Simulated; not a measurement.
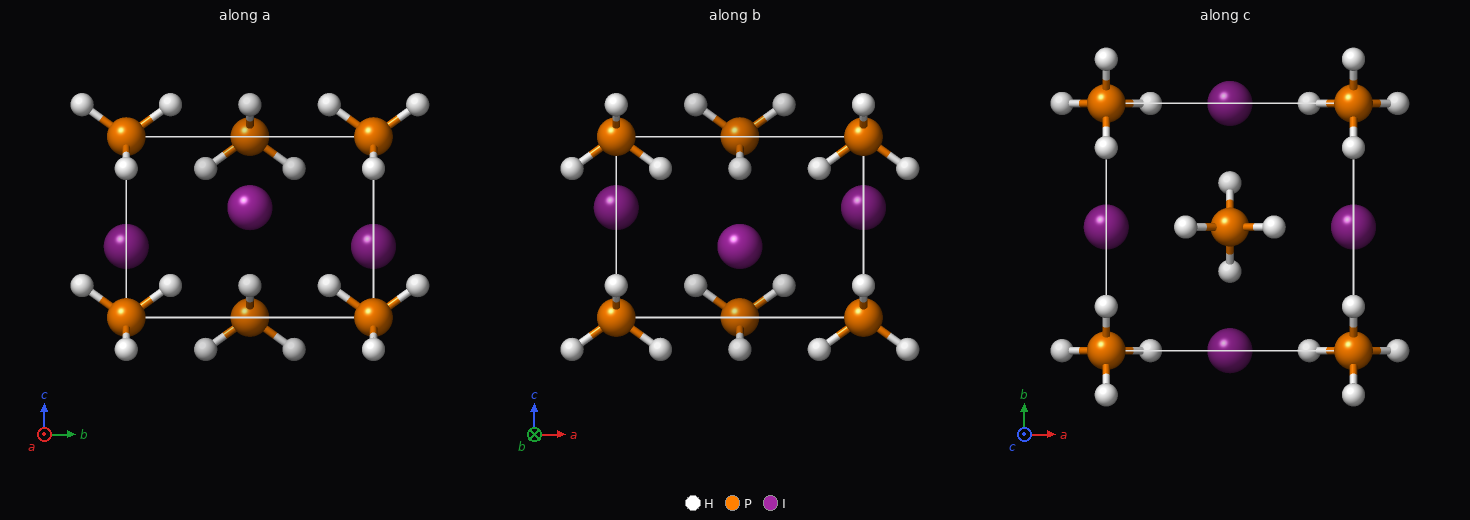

Drawn in the ball-and-stick manner and seen along the a axis, along the b axis and along the c axis. The wireframe shows the conventional unit cell. Finite groups of bonded atoms are drawn whole.

Bond cut-offs: H–P up to 1.68 Å (cut-off distances).

The composition is PH4I.

Describe the environment of the P atoms.

Answer. Four H in a tetrahedral arrangement.

Which atoms are bonded to H?

Answer. Each H has one P.

What kind of network do the bonds form?

Answer. The bonds build separate PH4 groups; I atoms get no bond from the drawing's distance rule.

The initial geometry was a structure listed in the Materials Project. Earlier steps of the study, as a rule a relaxation of our own, may have changed the cell and positions, so they can lie some per cent off the listed ones. A calculation with the program used it as input.

The PBE single point behind this (12 atoms in its input) took 7.6 s of wall time on one thread of Arm Neoverse V2, with a peak memory of 0.43 GiB. The host was shared, and the program was a development build.
